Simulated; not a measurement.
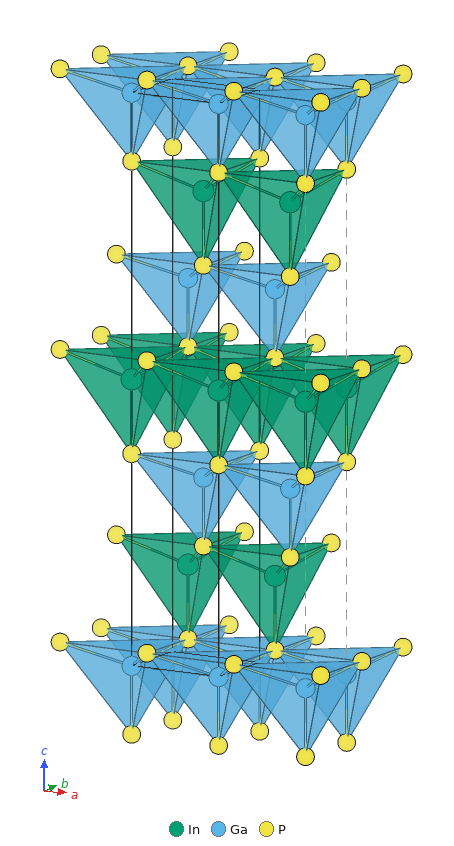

Polyhedral model, viewed slightly off an axis. 2×1×1 cells are drawn; the solid outline is the conventional unit cell. A few atoms beyond the faces are included.

Cell parameters: a = 4.511 Å, b = 4.511 Å, c = 19.903 Å, α = 90.00°, β = 90.00°, γ = 120.00°.

The composition is InGaP2.

State the lattice type.

Rhombohedral (trigonal R) lattice; the crystal system is trigonal.

Which atoms are bonded to Ga?

Each Ga has four P in a distorted tetrahedral arrangement at about 2.4 to 2.7 Å.

Describe the bonded network.

The bonds build a three-dimensional framework.

The cell started as a structure listed in the Materials Project. The cell was then strained or its atoms displaced on purpose. It went into a calculation with the program.

At this level of theory the run's own cell isn't at rest (stretched, at -10 GPa), so its distances can differ from those at equilibrium, the more so the softer the solid.

The r2SCAN single point behind this (4 atoms in its input) took 71 s (wall time) on one thread of Intel Xeon at 2.7 GHz, with a peak memory of 0.96 GiB. The host was shared, so the time is rough. The program was a development build.
